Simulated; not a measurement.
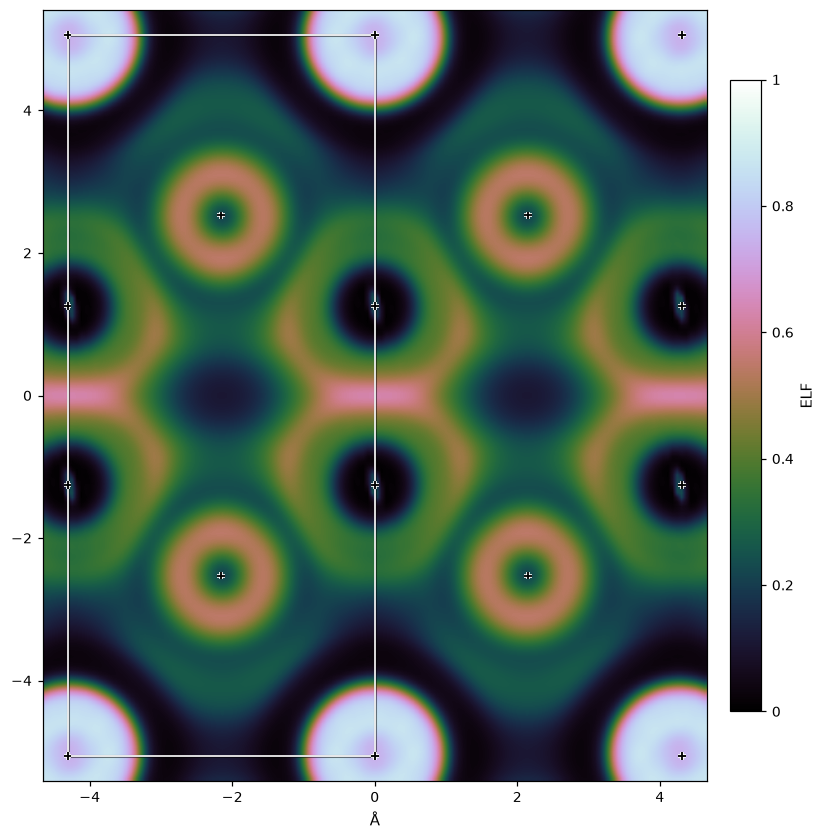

The ELF on a plane through atoms (crosses mark nuclei in the plane).

Method: DFT PBEsol, scalar-relativistic, plane waves, PAW.

Candidates:
A. CaGe₂Pd₂, a = 4.31 Å, b = 4.31 Å, c = 10.11 Å, α = 90.00°, β = 90.00°, γ = 90.00°. Space group I4/mmm; a cell that goes back to a database of computed crystals (as listed there, or changed since), not necessarily the ambient phase; computed pressure about −2 GPa in this cell.
B. SrSi₃Au, a = 4.41 Å, b = 4.41 Å, c = 9.80 Å, α = 90.00°, β = 90.00°, γ = 90.00°. Space group I4mm; a cell that goes back to a database of computed crystals (as listed there, or changed since), not necessarily the ambient phase; computed without spin polarisation.
C. AlAs, a = 5.67 Å, b = 5.67 Å, c = 5.67 Å, α = 90.00°, β = 90.00°, γ = 90.00°. Space group F-43m.

**Which candidate gave the map?**

Candidate A: CaGe₂Pd₂ on the (100) plane of the conventional cell, which holds Ca, Ge and Pd. Ge–Ge (2.50 Å): the ELF peaks at about 0.65 between the atoms. Ge–Pd (2.50 Å): the ELF is about 0.35 at the midpoint; no shared electron pair shows on this line.

Cost: 3 timed runs behind this (PBEsol single point; inputs of 2 to 5 atoms) needed 6.4 to 72 s of wall time each, on 1 to 2 threads of various Arm Neoverse and Intel Xeon processors. The hosts were shared with other jobs. The program was a development build.
